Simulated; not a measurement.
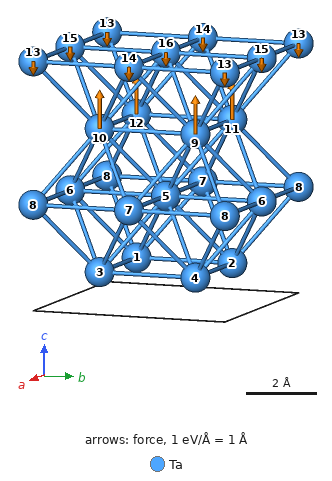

Starting geometry of a slab of composition Ta (cut from the Fm-3m phase) with the computed forces as orange arrows. Style: ball-and-stick. Shown: the cell of the calculation, outlined in the plane, without the vacuum, slightly off an axis.

Case: clean slab, lower planes held. The slab is the (1 0 0) face of Ta. 8 atoms are held fixed.

Level of theory: DFT PBE+D3(BJ), scalar-relativistic, plane waves, PAW.

Input file:
```yaml
crystal:
  lattice:
    - [5.9136804077, 0.0, 0.0]
    - [0.0, 5.9136804077, 0.0]
    - [0.0, 0.0, 22.272405277]
  atoms:
    - { symbol: Ta, position: [0.25, 0.25, 0.3591888662] }
    - { symbol: Ta, position: [0.25, 0.75, 0.3591888662] }
    - { symbol: Ta, position: [0.75, 0.25, 0.3591888662] }
    - { symbol: Ta, position: [0.75, 0.75, 0.3591888662] }
    - { symbol: Ta, position: [0.5, 0.5, 0.4530629554] }
    - { symbol: Ta, position: [0.5, 0.0, 0.4530629554] }
    - { symbol: Ta, position: [0.0, 0.5, 0.4530629554] }
    - { symbol: Ta, position: [0.0, 0.0, 0.4530629554] }
    - { symbol: Ta, position: [0.75, 0.75, 0.5469370446] }
    - { symbol: Ta, position: [0.75, 0.25, 0.5469370446] }
    - { symbol: Ta, position: [0.25, 0.75, 0.5469370446] }
    - { symbol: Ta, position: [0.25, 0.25, 0.5469370446] }
    - { symbol: Ta, position: [0.0, 0.0, 0.6408111338] }
    - { symbol: Ta, position: [0.0, 0.5, 0.6408111338] }
    - { symbol: Ta, position: [0.5, 0.0, 0.6408111338] }
    - { symbol: Ta, position: [0.5, 0.5, 0.6408111338] }
basis:
  ecutwfc: 420
kpoints:
  mp_grid: { grid: [3, 3, 1] }
hamiltonian:
  xc: pbe
  dispersion: d3bj
scf:
  occupations: { method: gaussian, width: 0.1 }
output:
  forces: true
  eigenvalues: true
  write_density: true
  write_potential: true
  elf: true
  volumetric_format: npy
relax:
  adjacent_minimum: "off"
  f_tol: 0.03
  max_steps: 70
  constraints: [{ sites: [0, 1, 2, 3, 4, 5, 6, 7] }]
efield:
  axis: 3
  dipole_correction: true
  ramp_width: 0.04
```

Run as
```bash
dft run input.yaml --threads 4 --pin off --max-ram 12288MiB --backend cpu --events-out ev --progress --plain --runs-dir out
```

What follows when this structure is relaxed?

It isn't relaxed: the largest force vector, on Ta atoms, is 1.15 eV/Å. The final displacements follow the starting forces only in part (cosine between the two patterns 0.66). The largest moves, 0.14 Å, are those of Ta9, Ta10, Ta11 and Ta12. Ta9 goes along the normal (+c). The lattice vectors keep their values. Some distances before and after: Ta5–Ta10 2.957 → 3.058 Å, Ta10–Ta13 2.957 → 2.912 Å. Over 3 accepted moves (5 points after the start) the energy falls by 0.271 eV per cell of the calculation. Largest force component left free by the constraints: 1.1 eV/Å at the start, 0.0066 eV/Å at the end. The line search rejected the trial step at point 1 of the run, counted from 0. 1 step only repeated the SCF at the same geometry. The run took 25 s on 4 threads of Intel(R) Xeon(R) 6975P-C (Granite Rapids), on a shared host, peak memory 1.5 GiB.
